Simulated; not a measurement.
The coordinates of a crystal:

```
Ti H C
1.0
     3.09622    0.00000    0.00000
    -1.54811    2.68140    0.00000
     0.00000    0.00000   15.24614
Ti H C
6 3 3
Direct
  0.00000 0.00000 0.76195
  0.33333 0.66667 0.90471
  0.66667 0.33333 0.09529
  0.00000 0.00000 0.23805
  0.33333 0.66667 0.42862
  0.66667 0.33333 0.57138
  0.00000 0.00000 0.00000
  0.66667 0.33333 0.33333
  0.33333 0.66667 0.66667
  0.66667 0.33333 0.83333
  0.33333 0.66667 0.16667
  0.00000 0.00000 0.50000
```

> Give a crystallographic description of this input.

The material is Ti$_{2}$HC. The atoms follow space group R-3m (No. 166); the Bravais lattice is rhombohedral (trigonal R). It has 12 atoms to the cell (6 Ti, 3 H, 3 C). About every Ti there are three Ti, three C and three H (2.82 Å to Ti, 2.09 Å to C, 2.30 Å to H). Each H has six Ti in a distorted octahedral arrangement at 2.30 Å. The neighbours of C are six Ti in a distorted octahedral arrangement at 2.09 Å. Some metal-metal contacts may not be counted. The bonds build a three-dimensional framework.

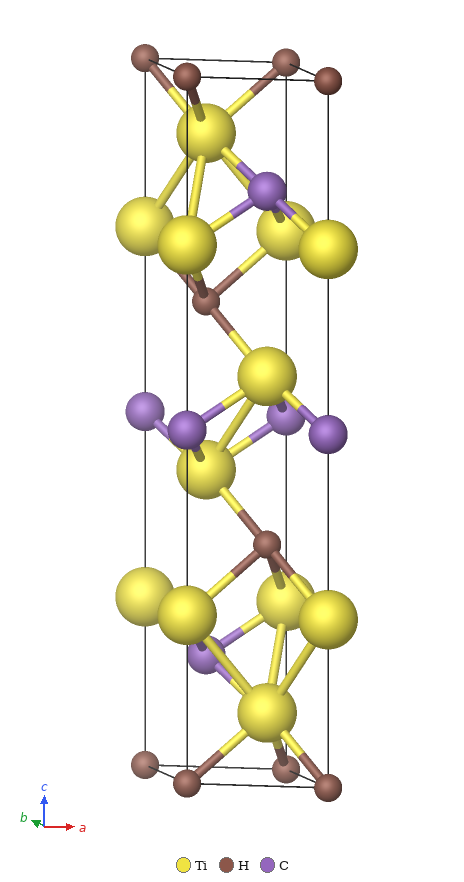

Structure drawing (ball-and-stick), viewed slightly off an axis. Atoms at the boundary of the conventional unit cell (the box) are drawn once for each face, edge or corner they touch.

Provenance: a structure listed in the Materials Project. The cell was then strained or its atoms displaced on purpose. The program was used for an electronic-structure calculation on it.

At this level of theory the cell isn't at rest (stretched, at -7 GPa and forces up to 0.9 eV/Å), so its distances can differ from those at equilibrium, the more so the softer the solid.

The PBEsol single point behind this (4 atoms in its input) took 8.2 s of wall time on one thread (processor not recorded). The program was a development build.
